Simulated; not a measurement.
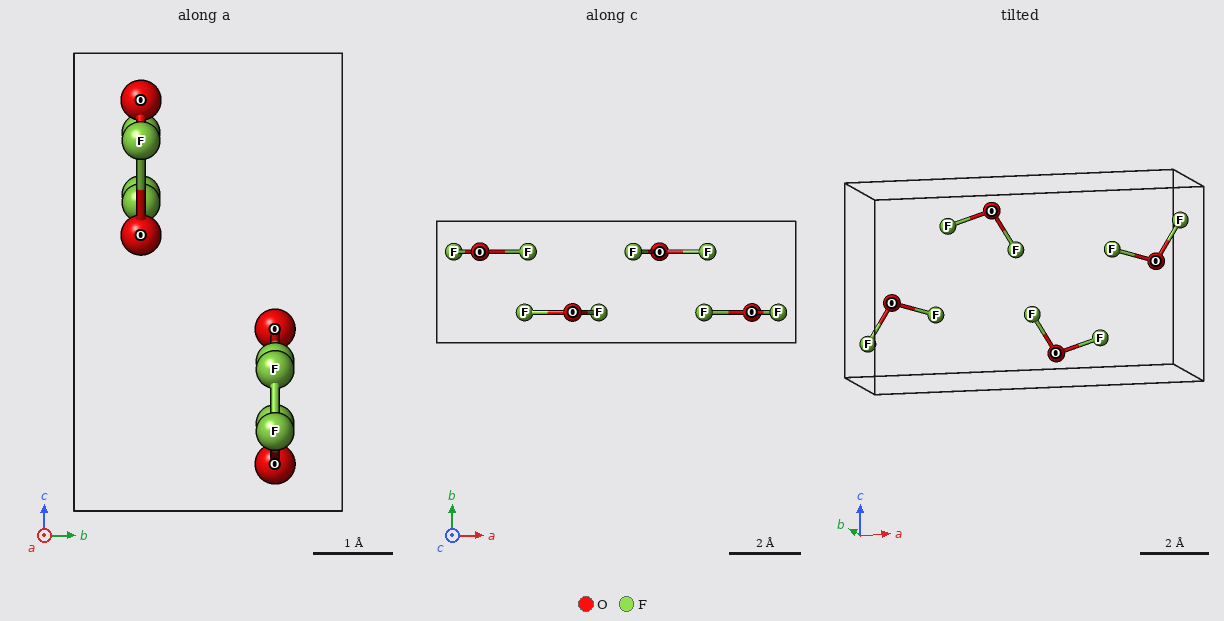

The image is a ball-and-stick drawing of a crystal, viewed along the a axis, along the c axis and slightly off an axis. The parallelepiped is the conventional unit cell.

Explain the picture.

- The solid is OF$_{2}$.
- It is primitive orthorhombic, space group Pnma (No. 62).
- One cell contains 4 O, 8 F, 12 atoms in all.
- The numbers of neighbours within bonding distance are O 2 and F 1.

Origin of the cell: a structure listed in the Materials Project. What is shown is the relaxed result from the program, DFT, PBE-D3(BJ), plane waves, PAW.

Time and hardware: the PBE-D3(BJ) relaxation behind this (12 atoms in its input) took 58 s of wall time on one NVIDIA H100 GPU, with 2 threads of AMD EPYC 7R13 (Zen 3). The host was shared, and the program was a development build.
